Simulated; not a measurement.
**ZnO: a failed or faulty run and its cure**

System: ZnO (8 atoms in the cell).
Method of run 1: DFT PBE, scalar-relativistic, plane waves, PAW, no spin polarisation.

The structure derives from a Materials Project entry. The run did not end well. Text and figures count atoms from 1; the logs count them from 0 in places.

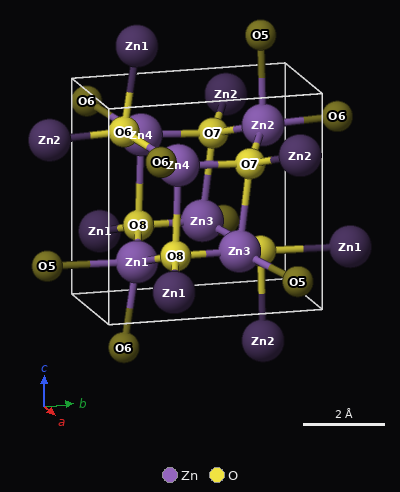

Figure 1. The starting structure (ball-and-stick view of the cell of the calculation, set on other vectors, seen slightly off an axis; neighbours outside the cell are drawn fainter; atoms are numbered from 1 in the order of the input). Near neighbours in the crystal (not all of them lie inside the picture): Zn has 4 O at 1.68 to 2.31 Å; O has 4 Zn at 1.68 to 2.31 Å.

## The input, run 1
```yaml
crystal:
  lattice:
    - [5.51757007, 0.0, 0.0]
    - [0.0, 5.51757007, 0.0]
    - [0.0, 0.0, 3.25877877]
  atoms:
    - { symbol: Zn, position: [0.2154463448, 0.2070619104, 0.5159596715] }
    - { symbol: Zn, position: [0.8097839908, 0.7970275705, 0.497219907] }
    - { symbol: Zn, position: [0.6109249292, 0.2977284295, 0.0050620993] }
    - { symbol: Zn, position: [0.3184351636, 0.7215703044, 0.0391559483] }
    - { symbol: O, position: [0.7995045912, 0.2134636813, 0.493112036] }
    - { symbol: O, position: [0.1553817166, 0.8139340522, 0.51128231] }
    - { symbol: O, position: [0.6610197311, 0.6993687663, 0.0024545819] }
    - { symbol: O, position: [0.3039004363, 0.3034533926, 0.0493476339] }
basis:
  ecutwfc: 420
kpoints:
  mp_grid: { grid: [4, 4, 6] }
hamiltonian:
  xc: pbe
scf:
  occupations: { method: gaussian, width: 0.02 }
output:
  forces: true
  stress: true
  eigenvalues: true
relax:
  adjacent_minimum: "off"
  f_tol: 0.005
  max_steps: 1
  cell: { stress_tol: 0.05 }
```

Command:
```bash
dft run input.yaml --threads 2 --pin off --max-ram 5120MiB --backend cpu --events-out ev --progress --plain --runs-dir out
```

Hardware: 2 threads of Intel Xeon @ 2.70GHz, 189 GiB of memory available, shared host.

## Output, shortened to warnings, some set-up lines, iterations and results (run 1)
```
Error: variable-cell relaxation did not converge after 1 steps: max|allowed force component| = 6.62e0 eV/Å (threshold 5.0e-3), largest principal stress residual = 2.35e1 GPa on the free part of the cell (threshold 5.0e-2). Raise `relax.max_steps` over both its present limit and 1, loosen the thresholds, or start from a cell closer to the target (`relax.cell.p_target` or …
Basis set: ecut = 420 eV, 1967 PW (Γ), exchange–correlation on 80×80×48 points (8 copies of the dense FFT grid, shifted against one another)
Symmetry: 1 space group operations
k-points: 52 of 96 (time reversal used)
Initial density: superposition of atomic densities (neutral atoms: chi_scale 0, normalization atom), corrected by the library's trained network
[...]
SCF iter   1: F=—  HF=-15545.166041 eV  |F-HF|=—  |Δ(HF+E_count)|=         —  Δρ=2.32e-3  dr2=3.72e-3  ethr=1.77e-3  ⟨swp⟩=6.3  Hψ=9895  notcnv=0
SCF iter   2: F=—  HF=-15545.166311 eV  |F-HF|=—  |Δ(HF+E_count)|=   2.70e-4  Δρ=9.73e-4  dr2=7.46e-4  ethr=5.17e-6  ⟨swp⟩=2.0  Hψ=4746  notcnv=0  defer=146
SCF iter   3: F=—  HF=-15545.166419 eV  |F-HF|=—  |Δ(HF+E_count)|=   1.08e-4  Δρ=5.93e-4  dr2=3.89e-4  ethr=1.04e-6  ⟨swp⟩=2.0  Hψ=3448  notcnv=0  defer=146
SCF iter   4: F=—  HF=-15545.166446 eV  |F-HF|=—  |Δ(HF+E_count)|=   2.69e-5  Δρ=2.13e-4  dr2=4.10e-5  ethr=5.41e-7  ⟨swp⟩=2.1  Hψ=3764  notcnv=0  defer=146
SCF iter   5: F=—  HF=-15545.166682 eV  |F-HF|=—  |Δ(HF+E_count)|=   2.36e-4  Δρ=1.19e-4  dr2=1.33e-5  ethr=5.69e-8  ⟨swp⟩=2.0  Hψ=4007  notcnv=0  defer=146
[... 5 lines ...]
SCF iter  11: F=—  HF=-15545.166685 eV  |F-HF|=—  |Δ(HF+E_count)|=   2.38e-9  Δρ=6.28e-7  dr2=5.98e-10  ethr=6.29e-12  ⟨swp⟩=2.0  Hψ=3758  notcnv=0  defer=146
SCF iter  12: F=—  HF=-15545.166685 eV  |F-HF|=—  |Δ(HF+E_count)|=  8.15e-10  Δρ=5.43e-7  dr2=2.08e-10  ethr=1.00e-12  ⟨swp⟩=2.0  Hψ=3799  notcnv=0  defer=146
SCF iter  13: F=-15545.166685 eV  HF=-15545.166685 eV  |F-HF|=1.82e-12  |Δ(HF+E_count)|=  7.46e-11  Δρ=1.97e-7  dr2=3.51e-11  ethr=1.00e-12  ⟨swp⟩=9.0  Hψ=10142  notcnv=0
SCF 1 converged in 13 iterations: F = -15545.166685 eV  dr2 = 3.51e-11
relax step   1: F+E_penalty+E_count = -15545.16668520 eV  Δ(F+E_penalty+E_count) = +0.000e0 eV  max|allowed force component| = 6.620e0 eV/Å  Δτ_max = 0.0000 Å  P = +12.296 …
Step failed. What follows is not a result of the run: it is the report of the last solve that finished, which converged after 13 SCF iterations.
Free energy (F): -15545.166685 eV
Harris-Foulkes:  -15545.166685 eV  (|F-HF|=1.82e-12)
Internal energy: -15545.166685 eV  (E = F + TS)
E sigma→0 (E₀):  -15545.166685 eV
Fermi energy:    7.316361 eV
--- Per-component energies (eV) ---
  E_band       = 80.973260
  E_kinetic    = 1226.363600
  E_local      = -8443.216735  (includes V_loc(G=0)·N_el)
  E_nonlocal   = 2667.968581
  E_hartree    = 3480.811460
  E_xc         = -841.354209
  E_vxc        = -581.462197  (∫ρ·V_xc dr)
  E_paw        = -7956.450554  (= ΣΔE_a)
  E_vpaw       = -1750.311344  (= ΣTr[D̂ρ^β])
  E_aug_tail   = 0.008401  (compensation charges beyond the density's cutoff)
  E_ewald      = -5679.297230
  E_smearing   = -0.000000  (= −TS)
  E_closure    = -0.000000  (closes the sum)
  Σ components = -15545.166685   (vs F -15545.166685, Δ=0.00e0)
--- Forces (eV/Å), atoms counted from 1 ---
  atom   1  Zn    -3.70385286    -2.06619955     3.53859897
  atom   2  Zn    -0.09653515     1.03355966     0.24825749
  atom   3  Zn     6.61981333    -0.13808367    -0.77717698
  atom   4  Zn    -0.29013468    -0.15936140    -0.91882041
  atom   5  O      0.13231242    -0.55031961     0.56964325
  atom   6  O      0.75022648     0.43175539     1.03472592
  atom   7  O     -0.25614396    -0.37645233    -0.29239978
  atom   8  O     -3.15578012     1.82510150    -3.40282868
  max |Σ_I F_I| component: 9.45e-5 eV/Å
--- Stress (GPa, compression-positive) ---
       19.381461       0.775383      -4.675860
        0.775383      -0.118462      -2.618175
       -4.675860      -2.618175      17.623822
  P = ⅓ Tr σ = 12.2956 GPa (122.956 kbar)
End of that report.
Error: variable-cell relaxation did not converge after 1 steps: max|allowed force component| = 6.62e0 eV/Å (threshold 5.0e-3), largest principal stress residual = 2.35e1 GPa on the free part of the cell (threshold 5.0e-2). Raise `relax.max_steps` over both its present limit and 1, loosen the …
```

Diagnose this run and give a change of the input that cures it.

The run did not converge: “variable-cell relaxation did not converge after 1 steps: max|allowed force component| = 6.62e0 eV/Å (threshold 5.0e-3), largest principal stress residual = 2.35e1 GPa on the free part of the cell (threshold 5.0e-2). Raise `relax.max_steps` over both its present limit and 1, loosen the thresholds, or start from a cell closer to the target (`relax.cell.p_target` or `relax.cell.sigma_target`) …” Its last values aren't those of a finished run.

A run of the same system that converges differs from this input as follows (lines with − go, lines with + come):
```diff
-  max_steps: 1
+  max_steps: 100
```

## Output, shortened to warnings, some set-up lines, iterations and results (run 2)
```
Basis set: ecut = 420 eV, 1967 PW (Γ), exchange–correlation on 80×80×48 points (8 copies of the dense FFT grid, shifted against one another)
Symmetry: 1 space group operations
k-points: 52 of 96 (time reversal used)
Initial density: superposition of atomic densities (neutral atoms: chi_scale 0, normalization atom), corrected by the library's trained network
[...]
SCF iter   1: F=—  HF=-15545.166041 eV  |F-HF|=—  |Δ(HF+E_count)|=         —  Δρ=2.32e-3  dr2=3.72e-3  ethr=1.77e-3  ⟨swp⟩=6.3  Hψ=9895  notcnv=0
SCF iter   2: F=—  HF=-15545.166311 eV  |F-HF|=—  |Δ(HF+E_count)|=   2.70e-4  Δρ=9.73e-4  dr2=7.46e-4  ethr=5.17e-6  ⟨swp⟩=2.0  Hψ=4746  notcnv=0  defer=146
SCF iter   3: F=—  HF=-15545.166419 eV  |F-HF|=—  |Δ(HF+E_count)|=   1.08e-4  Δρ=5.93e-4  dr2=3.89e-4  ethr=1.04e-6  ⟨swp⟩=2.0  Hψ=3448  notcnv=0  defer=146
SCF iter   4: F=—  HF=-15545.166446 eV  |F-HF|=—  |Δ(HF+E_count)|=   2.69e-5  Δρ=2.13e-4  dr2=4.10e-5  ethr=5.41e-7  ⟨swp⟩=2.1  Hψ=3764  notcnv=0  defer=146
SCF iter   5: F=—  HF=-15545.166681 eV  |F-HF|=—  |Δ(HF+E_count)|=   2.35e-4  Δρ=1.19e-4  dr2=1.33e-5  ethr=5.69e-8  ⟨swp⟩=2.0  Hψ=4007  notcnv=0  defer=146
[... 79 lines ...]
SCF iter   6: F=—  HF=-15547.202621 eV  |F-HF|=—  |Δ(HF+E_count)|=   2.22e-8  Δρ=6.70e-7  dr2=3.73e-10  ethr=3.39e-12  ⟨swp⟩=2.0  Hψ=3927  notcnv=0
SCF iter   7: F=—  HF=-15547.202621 eV  |F-HF|=—  |Δ(HF+E_count)|=   1.78e-9  Δρ=3.67e-7  dr2=6.35e-11  ethr=1.00e-12  ⟨swp⟩=3.0  Hψ=10075  notcnv=0
SCF iter   8: F=-15547.202621 eV  HF=-15547.202621 eV  |F-HF|=1.64e-11  |Δ(HF+E_count)|=  1.46e-11  Δρ=1.29e-7  dr2=9.04e-12  ethr=1.00e-12  ⟨swp⟩=4.1  Hψ=7978  notcnv=0
SCF 9 converged in 8 iterations: F = -15547.202621 eV  dr2 = 9.04e-12
relax step   9: F+E_penalty+E_count = -15547.20262055 eV  Δ(F+E_penalty+E_count) = -8.296e-4 eV  max|allowed force component| = 2.018e-3 eV/Å  Δτ_max = 0.0000 Å  P = +0.030 …
basis re-selected at this cell: Δ(F+E_penalty+E_count) = -8.296e-4 eV, ΔP = +0.007 GPa vs the last step (what re-selecting the basis moved, of the pressure what is left beyond the Pulay correction that the steps carried, after the strain that the cell walked since its last selection, with what the …
SCF converged after 8 iterations
Free energy (F): -15547.202621 eV
Harris-Foulkes:  -15547.202621 eV  (|F-HF|=1.64e-11)
Internal energy: -15547.202621 eV  (E = F + TS)
E sigma→0 (E₀):  -15547.202621 eV
Fermi energy:    6.619482 eV
--- Per-component energies (eV) ---
  E_band       = 64.402065
  E_kinetic    = 1219.925554
  E_local      = -8444.130414  (includes V_loc(G=0)·N_el)
  E_nonlocal   = 2670.404111
  E_hartree    = 3477.746879
  E_xc         = -838.412448
  E_vxc        = -577.615790  (∫ρ·V_xc dr)
  E_paw        = -7961.243877  (= ΣΔE_a)
  E_vpaw       = -1759.683492  (= ΣTr[D̂ρ^β])
  E_aug_tail   = 0.008251  (compensation charges beyond the density's cutoff)
  E_ewald      = -5671.500676
  E_smearing   = -0.000000  (= −TS)
  E_closure    = -0.000000  (closes the sum)
  Σ components = -15547.202621   (vs F -15547.202621, Δ=0.00e0)
--- Forces (eV/Å), atoms counted from 1 ---
  atom   1  Zn    -0.00015030    -0.00095232     0.00019993
  atom   2  Zn     0.00085193     0.00115815    -0.00007043
  atom   3  Zn    -0.00098319     0.00195254    -0.00043529
  atom   4  Zn     0.00148328    -0.00052747     0.00029246
  atom   5  O      0.00164688    -0.00151908     0.00027862
  atom   6  O     -0.00201834     0.00091669    -0.00039772
  atom   7  O     -0.00157882    -0.00162174     0.00017465
  atom   8  O      0.00074688     0.00059086    -0.00004234
  max |Σ_I F_I| component: 2.37e-6 eV/Å
--- Stress (GPa, compression-positive) ---
        0.040944       0.000595      -0.000172
        0.000595       0.036554      -0.000251
       -0.000172      -0.000251       0.012819
  P = ⅓ Tr σ = 0.0301 GPa (0.301 kbar)
--- Relaxed structure (7 steps of the walk, 7 accepted, 2 SCFs on fresh bases) ---
  F+E_penalty+E_count = -15547.20262055 eV   max|allowed force component| = 2.018e-3 eV/Å   (the final SCF, on the basis selected at the relaxed cell)
  cell:  # Å, volume = 103.1162 Å³
    - [5.606448230243629, -5.9929017576015535e-5, 6.128266154045576e-5]
    - [-5.9929017576015535e-5, 5.607233005344449, -7.247791981828544e-5]
[...]
```

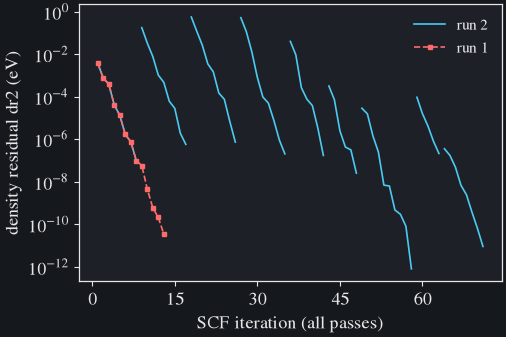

Figure 2. Convergence of the two runs: density residual dr2 against the SCF iteration. A break in a curve parts two SCF passes. Run 2 takes 71 iterations in all, and run 1 stops after 13.

## The two runs side by side

| quantity | run 1 | run 2 |
| --- | --- | --- |
| outcome | not converged | converged |
| free energy per atom (eV) | – | −1943.4003 |
| gap on the mesh (eV) | – | 0.76 |
| pressure (GPa) | – | 0.03 |
| volume per atom (Å³) | – | 12.89 |
| largest force (eV/Å) | – | 0.002 |
| SCF iterations | – | 71 |
| irreducible k-points | – | 52 |
| wall time (shared host) | 20 s | 2.3 min |
